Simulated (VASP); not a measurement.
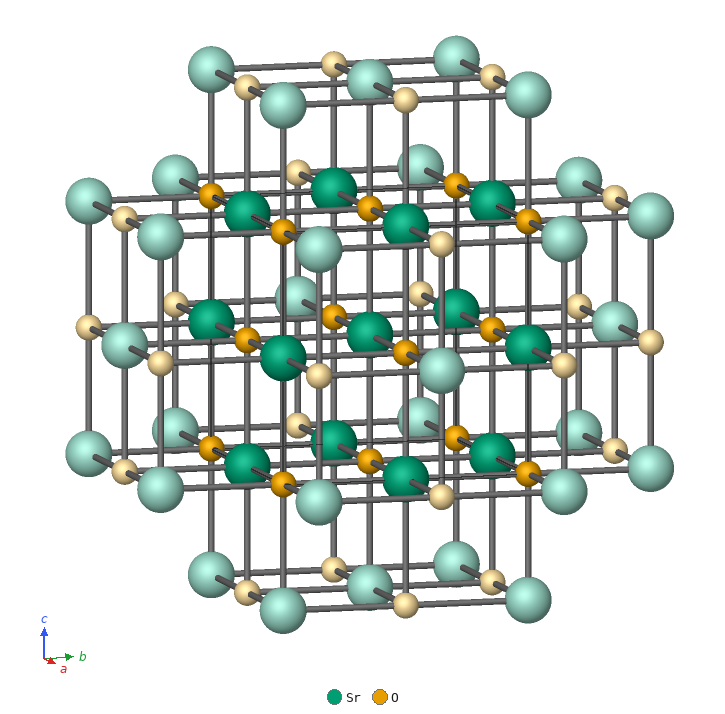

SrO, rock salt (NaCl type), space group Fm-3m (No. 225), a = 5.133 Å, b = 5.133 Å, c = 5.133 Å, α = 90.00°, β = 90.00°, γ = 90.00°. Drawn in the ball-and-stick manner and seen slightly off an axis. Thin lines show the conventional unit cell, with boundary atoms drawn in all their periodic places. Periodic images bonded to atoms of the box are shown as well, in fainter colours. This one geometry was run with nine functionals. The cell is a structure as deposited in the Crystallography Open Database.

Alike in all runs: VASP 6.6.1; cutoff 520 eV; k mesh 9 × 9 × 9 on the run's cell of 2 atoms; occupations fermi-dirac, width 0.05 eV; no spin polarisation; no spin-orbit coupling. LDA runs use LDA potentials, the others PBE ones.

```tsv
level	pressure (GPa)	gap (eV)
SCAN	?	?
PBE	3.9	3.26
PW91	3.5	3.26
RPBE	7.0	3.38
AM05	1.0	3.22
TPSS	2.7	3.34
LDA	-3.1	3.10
BLYP	6.9	3.39
PBEsol	0.1	3.15
```

Fill in the row of SCAN.

Pressure 1.6 GPa; gap 3.72 eV. That is between AM05 and TPSS in pressure.

Order the levels by the equilibrium volume that these pressures point to, smallest first.

LDA (-3.1 GPa), PBEsol (0.1 GPa), AM05 (1.0 GPa), SCAN (1.6 GPa), TPSS (2.7 GPa), PW91 (3.5 GPa), PBE (3.9 GPa), BLYP (6.9 GPa), RPBE (7.0 GPa). A higher pressure at one volume points to a larger equilibrium volume, as long as the bulk moduli are alike; rows a few tenths of a GPa apart can't be told apart.

Gaps are the least found on the k-mesh or band path.

Caveat: rows whose functional differs from that of their potentials carry a shift in pressure and volume, which can reorder them.

Run times: 9 timed runs behind this (inputs of 2 atoms) took 50 s to 4.7 min of wall time each (median 70 s), on one MPI rank of Intel Xeon Platinum 8259CL (Skylake/Cascade Lake). Among them: PBE band structure, 50 s; LDA band structure, 53 s; AM05 band structure, 70 s; BLYP band structure, 74 s; PW91 band structure, 80 s; TPSS band structure, 4.7 min. Launch command: `mpirun -np 1 vasp_std > vasp.out`. Each time covers all that its run computed. The hosts were shared with other jobs, which can slow a run.
